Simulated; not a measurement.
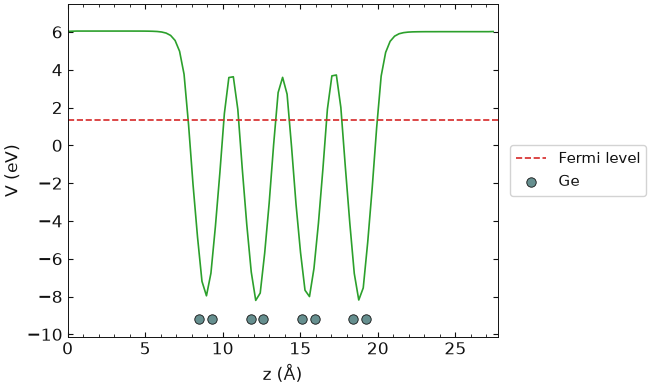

Plane-averaged electrostatic potential energy of an electron across the slab; circles at the bottom mark the heights of the atoms (positions after relaxation).

The input:

```
crystal:
  lattice:
    - [3.9969678639, 0.0, 0.0]
    - [-1.9984839319, 3.4614757082, 0.0]
    - [0.0, 0.0, 27.7245268541]
  atoms:
    - { symbol: Ge, position: [0.3333333333, 0.6666666667, 0.3065877389] }
    - { symbol: Ge, position: [0.6666666667, 0.3333333333, 0.3365243779] }
    - { symbol: Ge, position: [0.6666666667, 0.3333333333, 0.4255503666] }
    - { symbol: Ge, position: [0.3333333333, 0.6666666667, 0.4554870057] }
    - { symbol: Ge, position: [0.3333333333, 0.6666666667, 0.5445129943] }
    - { symbol: Ge, position: [0.6666666667, 0.3333333333, 0.5744496334] }
    - { symbol: Ge, position: [0.6666666667, 0.3333333333, 0.6634756221] }
    - { symbol: Ge, position: [0.3333333333, 0.6666666667, 0.6934122611] }
basis:
  ecutwfc: 420
kpoints:
  mp_grid: { grid: [9, 9, 1] }
hamiltonian:
  xc: pbesol
scf:
  occupations: { method: gaussian, width: 0.1 }
output:
  forces: true
  eigenvalues: true
  write_density: true
  write_potential: true
  elf: true
  volumetric_format: npy
relax:
  adjacent_minimum: "off"
  f_tol: 0.03
  max_steps: 70
  constraints: [{ sites: [0, 1, 2, 3] }]
efield:
  axis: 3
  dipole_correction: true
  ramp_width: 0.04
```

Launched with:
```bash
dft run input.yaml --threads 2 --pin off --max-ram 5120MiB --backend cpu --events-out ev --progress --plain --runs-dir out
```

Question: Read off the work function of each face.

Answer: The work function is 4.69 eV on the top face and 4.73 eV on the bottom face. The two vacuum levels nearly agree, so the slab has next to no dipole along its normal.

Question: How thick are slab and vacuum?

Answer: The outermost atoms are 10.7 Å apart, which leaves 17.0 Å of vacuum in a cell 27.7 Å high.

Cost: a run of the PBEsol relaxation behind this (8 atoms in its input) needed 54 s of wall time on 2 threads of Intel Xeon Platinum 8259CL (Skylake/Cascade Lake), with a peak memory of 0.82 GiB. The host was shared, and the program was a development build.
